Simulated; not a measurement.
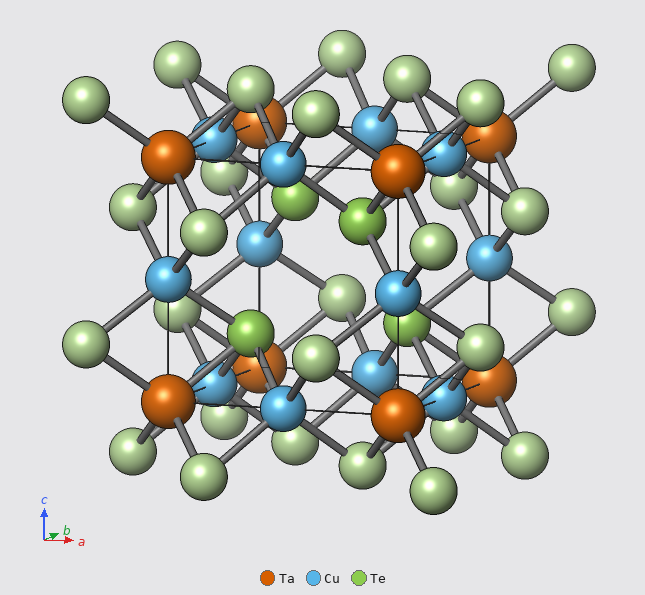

This ball-and-stick model is shown slightly off an axis. The lines enclose the conventional unit cell; boundary atoms appear with their images. The bonded neighbours beyond the faces are included, in fainter colours.

TaCu3Te4, space group P-43m (No. 215), a = 5.962 Å, b = 5.962 Å, c = 5.962 Å, α = 90.00°, β = 90.00°, γ = 90.00°. Origin of the cell: a structure listed in the Materials Project. Earlier steps of the study, as a rule a relaxation of our own, may have changed the cell and positions, so they can lie some per cent off the listed ones. The program was used for an electronic-structure calculation on it.

This one geometry was computed with an electronic-structure code (DFT, plane waves, PAW) at five levels of theory: PBE with spin-orbit coupling, HSE06, r2SCAN, PBE0 and PBE. It was relaxed beforehand with r2SCAN.

Q: Which level gives the highest pressure at this volume, and what does that say about its equilibrium volume?

A: Highest: PBE with spin-orbit coupling (1.6 GPa) and PBE (1.5 GPa), which points to the largest equilibrium volume. Lowest, with the smallest volume: r2SCAN (0.0 GPa). Levels within 0.5 GPa of each other can't be told apart.

Q: How does the band gap change with the level of theory?

A: PBE with spin-orbit coupling: a gap of 1.07 eV, indirect; PBE: a gap of 1.16 eV, indirect; r2SCAN: a gap of 1.32 eV, indirect; HSE06: a gap of 1.79 eV, indirect; PBE0: a gap of 2.45 eV, indirect.

Q: Collect the results in a table.

A:
| level | cutoff (eV) | k-mesh of the run's cell | gap (eV) | pressure (GPa) |
| --- | --- | --- | --- | --- |
| PBE with spin-orbit coupling | 420 | 4×4×4 | 1.07 | 1.6 |
| HSE06 | 420 | 4×4×4 | 1.79 | 0.6 |
| r2SCAN | 500 | 4×4×4 | 1.32 | 0.0 |
| PBE0 | 420 | 4×4×4 | 2.45 | 0.5 |
| PBE | 420 | 4×4×4 | 1.16 | 1.5 |

Gaps are taken on the k-mesh, the band path or extra points of each run.

Run times: 5 timed runs behind this (inputs of 8 atoms) needed 15 s to 5.4 min of wall time each (median 84 s), on 4 threads of Arm Neoverse V1. Of these: r2SCAN single point, 15 s; PBE band structure, 25 s; PBE0 single point, 5.4 min; HSE06 single point, 5.4 min. Launch command: `dft run input.yaml --threads 4 --pin off --max-ram 5529MiB --backend cpu --events-out ev --progress --plain --runs-dir out`. The times give a sense of scale, and aren't a controlled comparison. The hosts were shared, and the program was a development build.
